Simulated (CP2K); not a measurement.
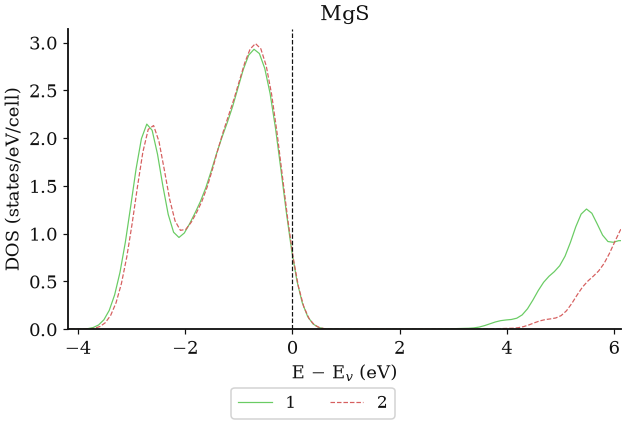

Total densities of states of zincblende MgS, space group F-43m, 2 atoms in the primitive cell (cubic a = 5.666 Å), by two methods on the same cell. The DOS curves are built from the levels of the k mesh with Gaussians 0.55 eV wide, which also blur the band edges; ripples of that width can come from the mesh. Each is counted from its own valence-band top.

### Which curve is which? The methods: SCAN, PBEsol.

1 is PBEsol; 2 is SCAN. PBEsol gives a gap of 3.14 eV and SCAN gives a gap of 3.97 eV.

Settings. PBEsol: POTENTIAL_UZH S GTH-PBE-q6, Mg GTH-PBE-q10; TZVP-MOLOPT-PBE-GTH basis, no spin polarisation, no spin-orbit coupling, 8×8×8 k mesh, Fermi-Dirac smearing of 0.01 eV (CP2K 2026.2). SCAN: POTENTIAL_UZH S GTH-SCAN-q6, Mg GTH-SCAN-q10; TZVP-MOLOPT-SCAN-GTH basis, no spin polarisation, no spin-orbit coupling, 8×8×8 k mesh, Fermi-Dirac smearing of 0.05 eV (CP2K 2026.2).

Gaps are the smallest over all k points computed. The basis of atomic orbitals isn't converged, which shifts gaps and empty levels. LDA, GGA and most meta-GGA functionals understate gaps. The usual form of MgS is rocksalt. PBEsol: the potentials were made for another functional.

Wall time of the runs with 2 atoms in the input: PBEsol band structure, 31 s on one thread of Intel Xeon Platinum 8375C (Ice Lake); SCAN band structure, 42 s on one thread of Arm Neoverse V2. Launch command: `OMP_NUM_THREADS=1 cp2k.psmp -i mgs_bands.inp -o mgs_bands.out`. Each time covers all that its run computed. The hosts were shared, so the times are rough.
